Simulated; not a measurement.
**CoSi2: density, localisation and related maps**

```
CELL_PARAMETERS angstrom
2.65625 0.00000 -2.65625
-2.65625 2.65625 0.00000
5.31251 5.31251 5.31251
ATOMIC_POSITIONS crystal
Co 0.00000 0.00000 0.00000
Co 0.66667 0.33333 0.33333
Co 0.33333 0.66667 0.66667
Si 0.00000 0.00000 0.26630
Si 0.66667 0.33333 0.59963
Si 0.33333 0.66667 0.93297
Si 0.66667 0.33333 0.06703
Si 0.33333 0.66667 0.40037
Si 0.00000 0.00000 0.73370
```

Space group R-3m; not relaxed (largest force 1.5 eV/Å); computed pressure about 3 GPa in this cell; computed without spin polarisation.

These are results of an electronic-structure code, DFT PBEsol, scalar-relativistic, plane waves, PAW, not measurements.

Core electrons are frozen (PAW), and the valence fields are smoothed inside the atomic spheres.

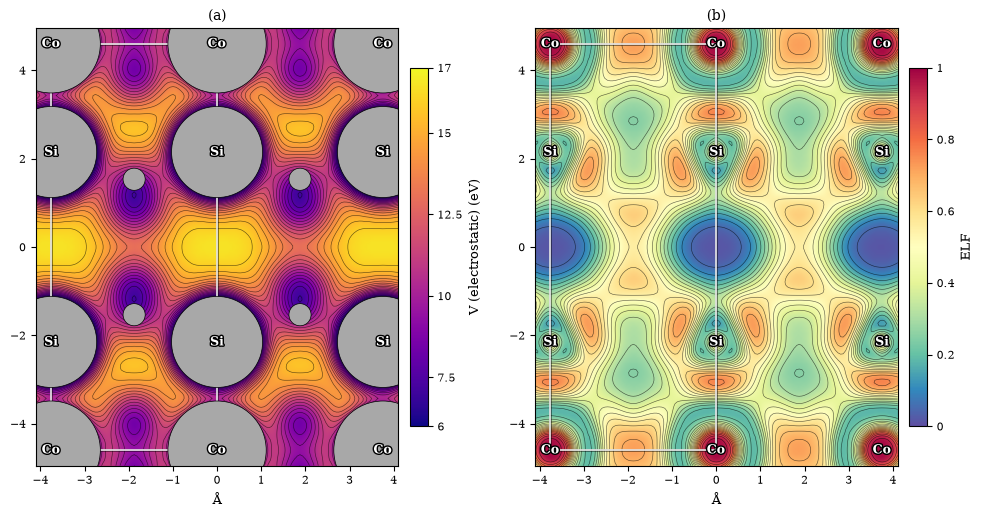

Figure 1. (a) electrostatic potential (local pseudopotential plus Hartree) felt by an electron; (b) electron localisation function on the (100) plane of the conventional cell. Grey discs cover the atomic cores in the potential map.

Q: Interpret the plot.

A:
- Atoms in the plane: Co and Si.
- Co–Si (2.45 Å): the ELF peaks at about 0.75 in the valence shell of Si, 0.9 Å from its nucleus, and is about 0.55 at the midpoint.
- The features right at Co lie inside the PAW spheres, where the map follows smoothed inner orbitals and isn't to be read closely.
- Outside the cores the potential energy rises away from the atoms and is highest about 2.1 Å from the nearest atoms; its zero is arbitrary.

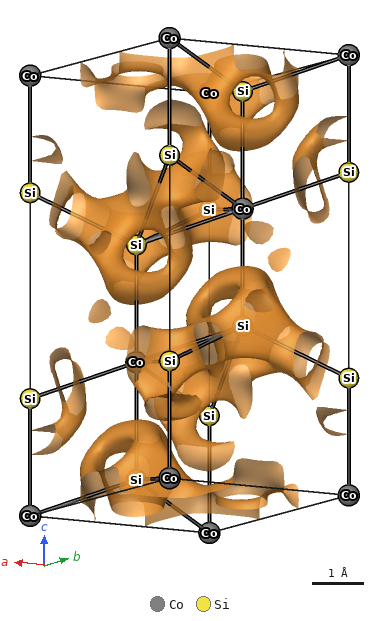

Figure 2. Isosurface of the ELF at 0.6 (orange), seen at an oblique angle. Only the valence region is drawn (cores and ρ < 0.01 e/Å³ removed). Sticks mark near contacts.

Q: Describe the localisation domains.

A: The ELF exceeds this value in sheets that run through the cell in two directions, counted in one cell of 9 atoms. Any copies at cell faces, edges or corners count once. Along the contacts the grid gives the following. Co–Si (2.25 Å): the ELF peaks at about 0.75 in the valence shell of Si, 0.8 Å from its nucleus, and is about 0.50 at the midpoint. Si–Si (2.50 Å): the ELF peaks at about 0.75 between the atoms.

Q: Does the calculation give a band gap?

A: It has no gap at the Fermi level in this calculation.

The PBEsol single point behind this (3 atoms in its input) took 4.8 s (wall time) on 2 threads of Intel Xeon 6975P-C (Granite Rapids), with a peak memory of 0.53 GiB. Command: `dft run input.yaml --threads 2 --pin off --max-ram 5120MiB --backend cpu --events-out ev --progress --plain --runs-dir out`. The host was shared with other jobs. The program was a development build.
